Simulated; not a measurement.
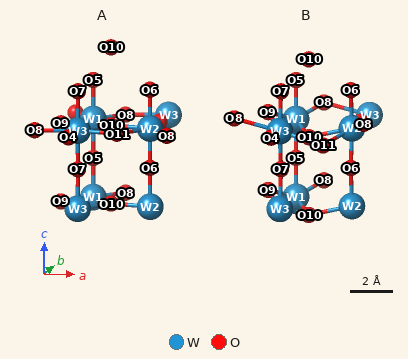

Two geometries of crystalline W3O8 (set up in C222) (coarse preliminary run), drawn at one scale. One is the start of a relaxation, the other its converged end. A ball-and-stick model of the atoms within 4.2 Å of the atom that moves most (axes of the conventional cell (2 times the calculation's cell)), seen slightly off an axis. Lengths and directions refer to the drawn axes.

These are results of DFT PBE, scalar-relativistic, plane waves, PAW, not measurements. Set-up: plane-wave cutoff 420 eV; k-point mesh 4 × 4 × 6; occupations gaussian; smearing width 0.1 eV; no spin polarisation; cell and atoms relaxed; force threshold 0.05 eV/Å; at most 80 steps.

### Which geometry has the lower energy?

Structure A is the relaxed one. The energy falls by 505 meV per atom in 7 accepted moves (8 points after the start). Largest force component: 4.7 eV/Å at the start, 0.0035 eV/Å at the end. The pressure goes from 5.37 to 0.16 GPa. The SCF was repeated once at an unchanged geometry on a basis and grid sized afresh for the cell, which shifted the energy by 1.1 meV per atom at most. The largest moves relative to the cell, 0.61 Å, are those of O8, O9, O10 and O11. O10 goes roughly along [1 0 3]. Largest moves by element: O 0.61 Å, W 0.09 Å. The drawn cell changes as follows: a 6.386 → 6.531 Å (+2.3 %), b 10.430 → 10.308 Å (−1.2 %), c 3.798 → 3.813 Å (+0.4 %); the volume changes by +1.5 %. Near-neighbour distances that change, for instance: W2–O10 2.277 → 2.068 Å, W2–O4 1.836 → 1.905 Å, W1–O10 1.960 → 1.952 Å, W1–O5 1.899 → 1.906 Å. Among the angles between lasting bonds that change: O8–W1–O9 146.2° → 180.0°, W1–O10–W2 120.5° → 140.2°, O8–W1–O10 118.5° → 101.5°. The space group (tolerance 0.01 Å) goes from C222 (No. 21) to Cmmm (No. 65).

A run of the PBE cell relaxation behind this (11 atoms in its input) took 91 s on 2 threads of AMD EPYC 7R43 (Zen 3), with a peak memory of 0.53 GiB. The command was `dft run input.yaml --threads 2 --pin off --max-ram 5120MiB --backend cpu --events-out ev --progress --plain --runs-dir out`. The host was shared with other jobs. The program was a development build.
